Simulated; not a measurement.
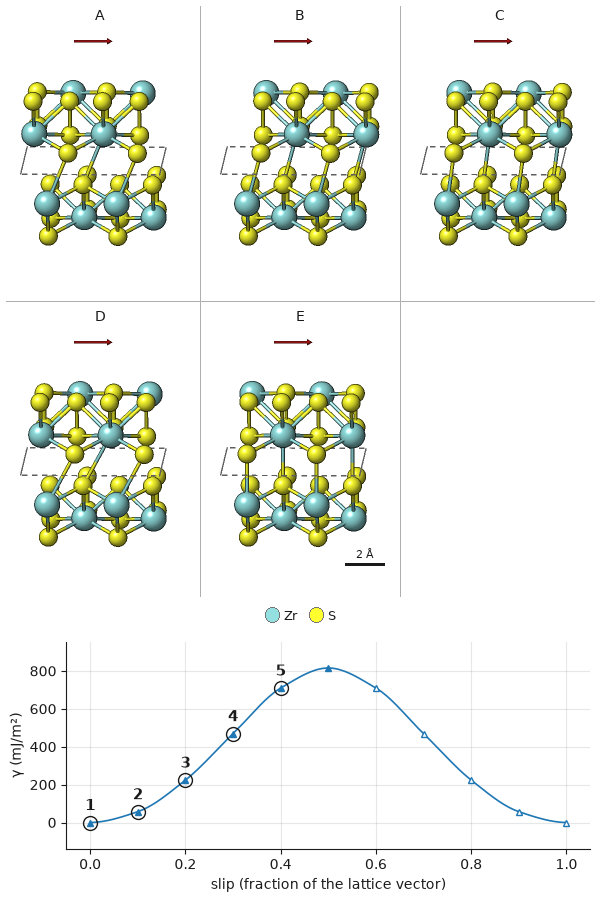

Crystalline ZrS$_{3}$ (P2_1/m): the crystal above a cut along the (1 0 −1) plane of the conventional cell (between a plane of S below and one of S above, 1.93 Å apart) is slid rigidly by fractions of an in-plane lattice vector 3.60 Å long (a generalised stacking fault). One cut stands in each cell, which starts 9.3 Å high; nothing is relaxed, and the dashed outline marks the cut, the arrow on top the direction of slip. The frames are shuffled; the numbered points of the plot belong to them. Hollow markers are points alike by symmetry, not computed again. The picture is a ball-and-stick view of the layers on both sides of the cut, seen from the side, nearly along the cut plane.

Theory: DFT PBEsol, scalar-relativistic, plane waves, PAW. (plane-wave cutoff 420 eV; k-point mesh 7 × 3 × 3; occupations gaussian; smearing width 0.05 eV; no spin polarisation). Energies (free energies at the smearing named) are counted from the relaxed crystal.

Match the frames to the points.

Answer. Point 1 is frame E (the slip 0.00, 0 mJ/m²); 2 is frame C (the slip 0.10, 57 mJ/m²); 3 is frame B (the slip 0.20, 224 mJ/m²); 4 is frame A (the slip 0.30, 469 mJ/m²); 5 is frame D (the slip 0.40, 710 mJ/m²). The curve starts and ends at zero, since a full lattice vector restores the crystal. Its highest computed point is 816 mJ/m² at slip 0.50, which the unstable stacking-fault energy of this rigid path equals or slightly exceeds. No local minimum shows among the points, so there is no metastable fault on this line. The path is symmetric about half-way. Relaxation across the fault would lower the values.

Limits of the set-up: without a dispersion correction the spacing of layers or molecules that only dispersion holds together is unreliable.

Timing: 6 of the runs behind this (PBEsol single point; inputs of 16 atoms) took 19 to 24 s of wall time each (median 22 s), on 2 threads of Arm Neoverse V2. Launch command: `dft run input.yaml --threads 2 --pin off --max-ram 5120MiB --backend cpu --events-out ev --progress --plain --runs-dir out`. The hosts were shared with other jobs. The program was a development build.
